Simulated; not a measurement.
The coordinates of a crystal:

```yaml
crystal:
  lattice:
    - [2.85061, 0.00000, 0.00000]
    - [0.00000, 2.85061, 0.00000]
    - [0.00000, 0.00000, 3.83940]
  atoms:
    - { symbol: Ir, position: [0.00000, 0.00000, 0.00000] }
    - { symbol: Ir, position: [0.50000, 0.50000, 0.50000] }
```

Question: Summarise the structure in words.

Answer: The element is iridium. Space group I4/mmm (No. 139), lattice body-centred tetragonal. The cell holds two atoms. Each Ir atom is coordinated by twelve Ir in a cuboctahedral arrangement at 2.78 to 2.85 Å. The bonds build a three-dimensional framework.

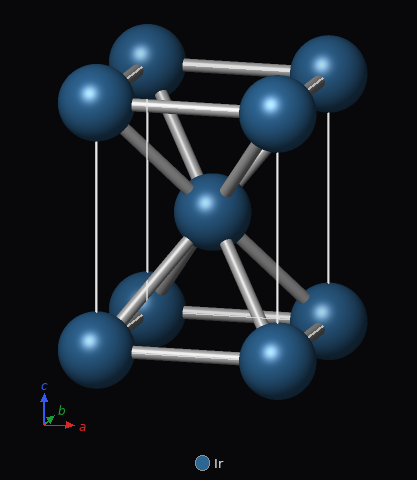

This ball-and-stick model is shown slightly off an axis. One conventional unit cell is framed, with atoms on its boundary repeated. Colours: iridium blue.

The model was built from a structure as deposited in the Crystallography Open Database. The cell was then strained or its atoms displaced on purpose. The program was used for an electronic-structure calculation on it.

At this level of theory the run's own cell isn't at rest (stretched, at -30 GPa), so its distances can differ from those at equilibrium, the more so the softer the solid.

The PBEsol single point behind this needed 11 s of wall time on one thread of Intel Xeon Platinum 8259CL (Skylake/Cascade Lake), with a peak memory of 0.47 GiB. Command: `dft run input.yaml --threads 1 --pin off --max-ram 2560MiB --backend cpu --events-out ev --progress --plain --runs-dir out`. The host was shared with other jobs. The program was a development build.
